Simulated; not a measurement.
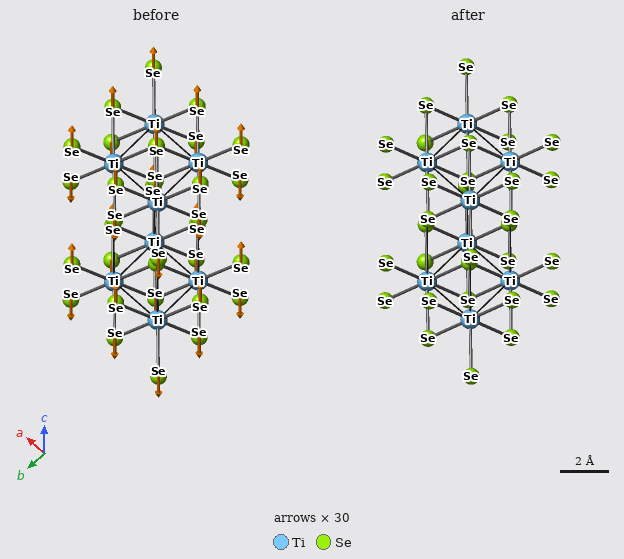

The structure of solid TiSe₂ (a generated structure, set up in P-3m1) before (left) and after (right) a relaxation, at one scale. The orange arrows give the displacements (the part carried along by the change of the cell is left out), magnified 30 times.

The picture is a ball-and-stick view of the cell of the calculation, seen from a free direction.

Case: S → Se on all its sites, cell and atoms relaxed.

The calculation used DFT PBE+D3(BJ), scalar-relativistic, plane waves, PAW. Settings: plane-wave cutoff 420 eV; k-point mesh 12 × 12 × 8; occupations gaussian; smearing width 0.1 eV; no spin polarisation; cell and atoms relaxed; force threshold 0.01 eV/Å; at most 60 steps.

Q: Describe what moved and what it gained.

A: The energy falls by 6.8 meV per atom in 2 accepted moves (4 points after the start). The largest force component goes from 0.28 to 0.0076 eV/Å. Pressure: −0.22 GPa at the start and −0.06 GPa at the end. The line search rejected the trial step at point 1 of the run. At 1 point the geometry stayed and the basis and grid were re-selected for the new cell (energy shift of less than 0.05 meV per atom at most each time). The largest moves relative to the cell, 0.035 Å, are those of Se atoms. Ti stays in place. The volume changes by −2.3 %, with a = b 3.539 → 3.481 Å (−1.6 %), c 5.820 → 5.873 Å (+0.9 %). The space group stays P-3m1 (No. 164).

Time and hardware: the PBE+D3(BJ) cell relaxation behind this (3 atoms in its input) needed 62 s on one thread of Arm Neoverse V2, with a peak memory of 0.54 GiB. Command: `dft run input.yaml --threads 1 --pin off --max-ram 2560MiB --backend cpu --events-out ev --progress --plain --runs-dir out`. The host was shared, so the time is rough. The program was a development build.
